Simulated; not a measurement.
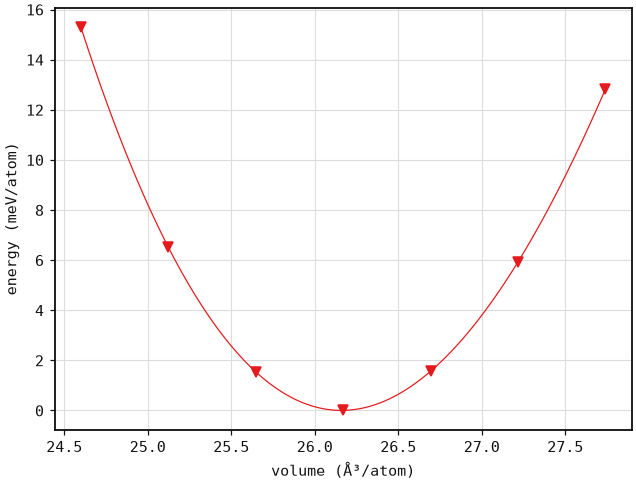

The plot gives the computed energy against volume for MgSe, space group F-43m (No. 216).

Starting cell:
```yaml
crystal:
  lattice:
    - [0.00000, 2.96893, 2.96893]
    - [2.96893, 0.00000, 2.96893]
    - [2.96893, 2.96893, 0.00000]
  atoms:
    - { symbol: Se, position: [0.75000, 0.75000, 0.75000] }
    - { symbol: Mg, position: [0.00000, 0.00000, 0.00000] }
```

Method: plane-wave DFT, no spin polarisation; energies at scaled volumes of the given cell, shape and fractions fixed, counted from the fit's minimum, third-order Birch-Murnaghan fit. Level: PBEsol.

```tsv
setting	value
k mesh	8×8×8
occupations	Fermi–Dirac
smearing width	0.05 eV
potentials	built-in PAW
wave cutoff	420 eV
density cutoff	1680 eV
```

This calculation gives: equilibrium volume 26.16 Å³/atom and bulk modulus 47.5 GPa.

Now the level changes from PBEsol to LDA. Predict the effect.

The equilibrium volume falls from 26.16 to 25.30 Å³/atom (−3.3 %) and the bulk modulus rises from 47.5 to 50.9 GPa (+7.2 %).

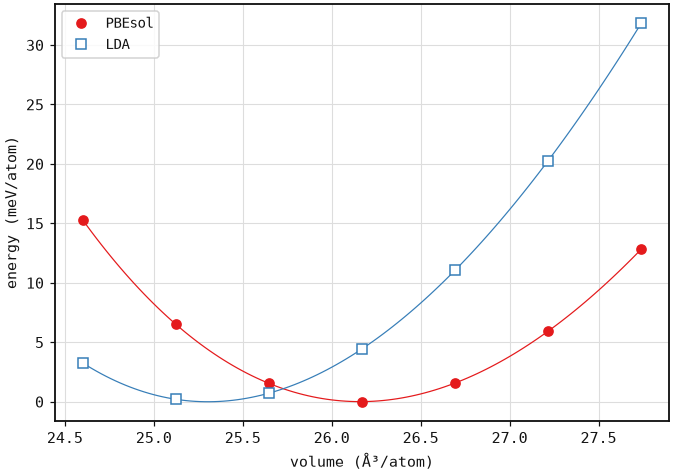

The two results together.

V0 and the bulk modulus come from third-order Birch–Murnaghan fits.

Wall-clock times with 2 atoms in the input: PBEsol single point (7 runs), 1.2 to 1.6 s each; LDA single point (7 runs), 1.2 to 2.2 s each; PBEsol equation of state, 9.7 s; LDA equation of state, 11 s. They ran on 2 threads of Intel Xeon at 2.7 GHz. The times give a sense of scale, and aren't a controlled comparison. The hosts were shared with other jobs. The program was a development build.
